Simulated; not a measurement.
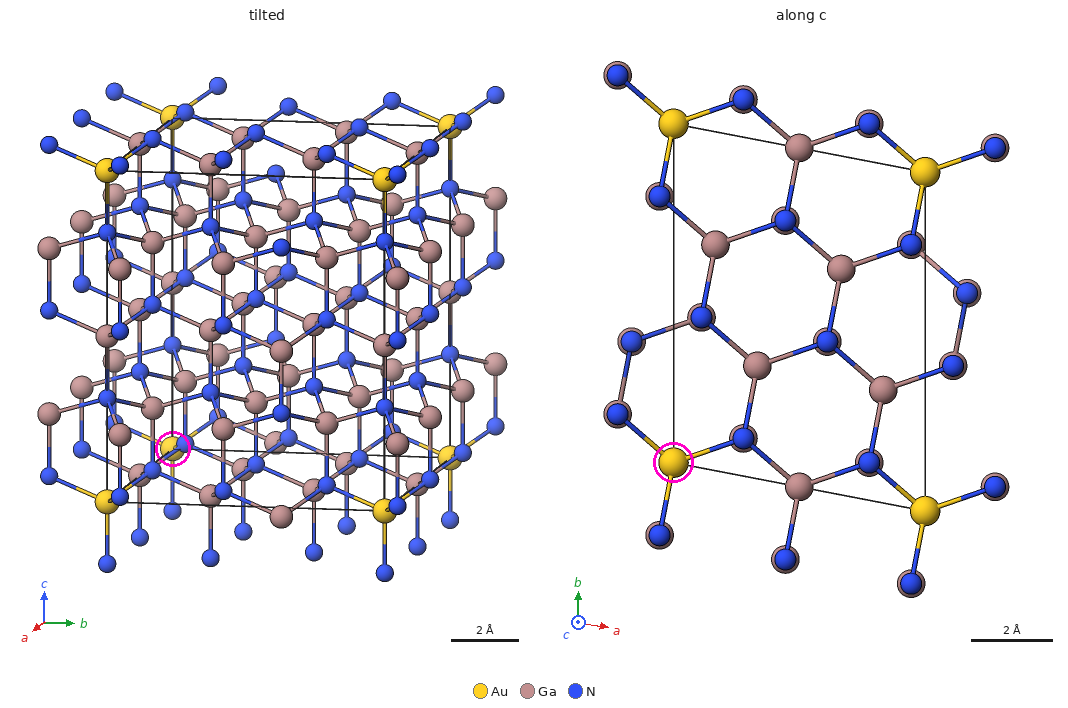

This ball-and-stick model is shown slightly off an axis and along the c axis. Atoms at the boundary of the cell (the run's own, in a reduced setting) (the box) are drawn once for each face, edge or corner they touch. Bonded atoms from the next cells complete the picture.

Edges and angles: a = 6.360 Å, b = 8.413 Å, c = 10.332 Å, α = 90.00°, β = 90.00°, γ = 100.89°.

The composition is Ga23AuN24.

> What are the neighbours of Ga?

Each Ga has four N in a tetrahedral arrangement at about 1.9 Å.

> Look at the ringed atom: what is it and what does it bond to?

It is the only gold atom in the cell, bonded to four N in a tetrahedral arrangement at about 1.9 Å.

> Describe the bonded network.

The bonds build a three-dimensional framework.

It goes back to a structure as deposited in the Crystallography Open Database, repeated into a supercell with a point defect put in. Earlier steps of the study may have refined or changed the cell and positions. It went into a calculation with the program.

At this level of theory the cell isn't at rest (compressed, at 11 GPa and force components up to 4.5 eV/Å), so its distances can differ from those at equilibrium, the more so the softer the solid.

A run of the calculation behind this (48 atoms in its input) took 2.1 min of wall time on 4 threads of Arm Neoverse V1, with a peak memory of 3.7 GiB. Launch command: `dft run input.yaml --threads 4 --pin off --max-ram 8192MiB --backend cpu --events-out ev --progress --plain --runs-dir out`. The host was shared with other jobs. The program was a development build.
